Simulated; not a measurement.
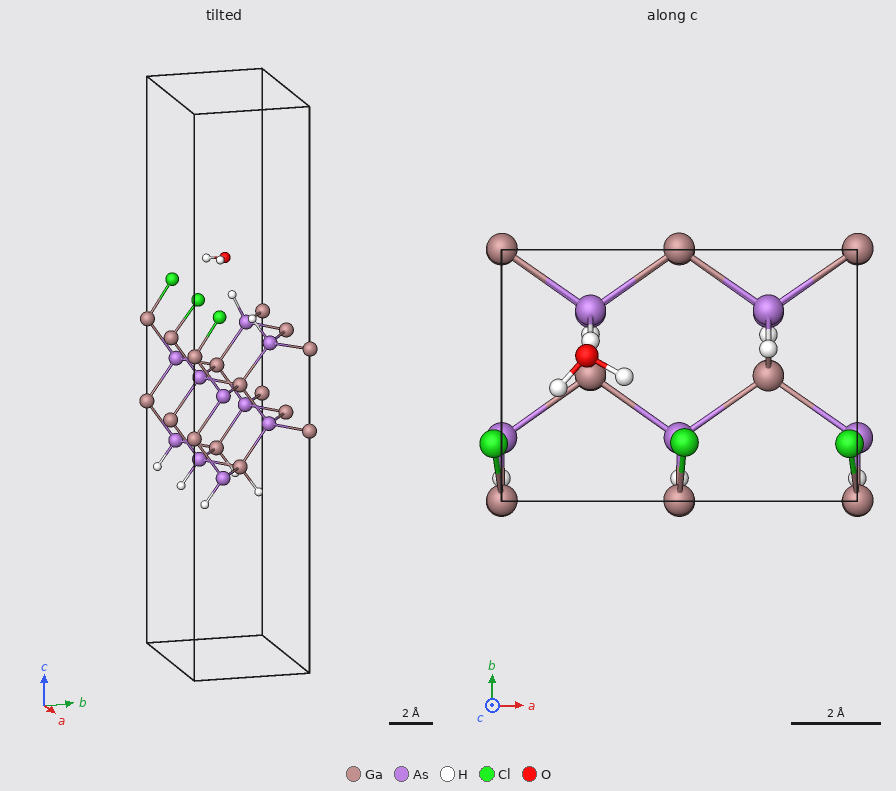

Crystal structure, ball-and-stick style, seen slightly off an axis and along the c axis. One simulation cell is framed, with atoms on its boundary repeated. Finite groups of bonded atoms are drawn whole. Cell: a = 8.027 Å, b = 5.676 Å, c = 27.559 Å, α = 90.00°, β = 90.00°, γ = 90.00°.

Describe the arrangement of the atoms.

The structure is one of Ga$_{8}$As$_{8}$H$_{8}$Cl$_{2}$O. With Z = 1, the cell contains 8 Ga, 8 As, 8 H, 2 Cl, 1 O. Each Cl is bonded to one Ga at about 2.2 Å. Each O atom is coordinated by two H in a bent arrangement at about 1.0 Å.

The cell started as a structure based on an entry of the Crystallography Open Database, from which, or from its relaxed cell, a slab was cut and an adsorbate added. Earlier steps of the study may have refined or changed the cell and positions. It went into a calculation with the program.

The PBE+D3(BJ) single point behind this (27 atoms in its input) took 13 s on 4 threads of Intel Xeon 6975P-C (Granite Rapids), with a peak memory of 3.1 GiB. The host was shared with other jobs. The program was a development build.
